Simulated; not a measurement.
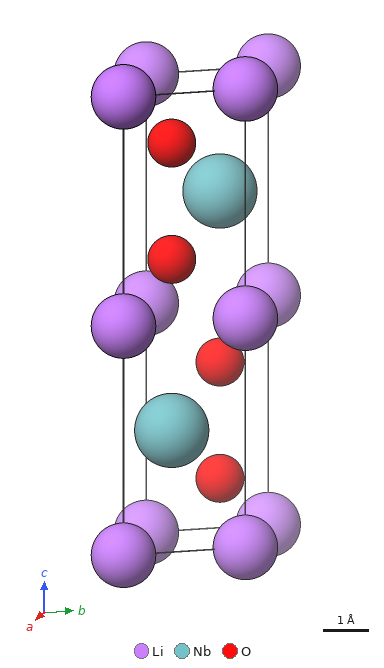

Shown here is a spheres-only view of the crystal, taken slightly off an axis. The lines enclose the conventional unit cell; boundary atoms appear with their images.

LiNbO₂, space group P6_3/mmc (No. 194), a = 2.903 Å, b = 2.903 Å, c = 10.435 Å, α = 90.00°, β = 90.00°, γ = 120.00°. Origin of the cell: a structure listed in the Materials Project. Earlier steps of the study, as a rule a relaxation of our own, may have changed the cell and positions, so they can lie some per cent off the listed ones. The program was used for an electronic-structure calculation on it.

This one geometry was computed with an electronic-structure code (DFT, plane waves, PAW) at five levels of theory: PBE with spin-orbit coupling, HSE06, PBE, r2SCAN and PBE0. It was relaxed beforehand with r2SCAN.

### Which level gives the highest pressure at this volume, and what does that say about its equilibrium volume?

Highest: PBE with spin-orbit coupling (3.9 GPa) and PBE (3.9 GPa), which points to the largest equilibrium volume. Lowest, with the smallest volume: HSE06 (-3.6 GPa) and PBE0 (-3.4 GPa). Levels within 0.5 GPa of each other can't be told apart.

### How does the band gap change with the level of theory?

PBE with spin-orbit coupling: a gap of 1.61 eV, direct; PBE: a gap of 1.66 eV, direct; r2SCAN: a gap of 1.84 eV, direct; HSE06: a gap of 2.41 eV, direct; PBE0: a gap of 3.11 eV, direct.

### Collect the results in a table.

| level | cutoff (eV) | k-mesh of the run's cell | gap (eV) | pressure (GPa) |
| --- | --- | --- | --- | --- |
| PBE with spin-orbit coupling | 420 | 12×12×4 | 1.61 | 3.9 |
| HSE06 | 420 | 6×6×2 | 2.41 | -3.6 |
| PBE | 420 | 12×12×4 | 1.66 | 3.9 |
| r2SCAN | 500 | 12×12×4 | 1.84 | 0.0 |
| PBE0 | 420 | 6×6×2 | 3.11 | -3.4 |

Gaps are taken on the k-mesh, the band path or extra points of each run.

Time and hardware: 5 timed runs behind this (inputs of 8 atoms) needed 4 to 39 s of wall time each (median 20 s), on 4 threads of Arm Neoverse V2. Among them: PBE band structure, 4 s; r2SCAN single point, 5.8 s; PBE0 single point, 37 s; HSE06 single point, 39 s. Launch command: `dft run input.yaml --threads 4 --pin off --max-ram 6451MiB --backend cpu --events-out ev --progress --plain --runs-dir out`. This isn't a like-for-like benchmark. The hosts were shared, so the times are rough. The program was a development build.
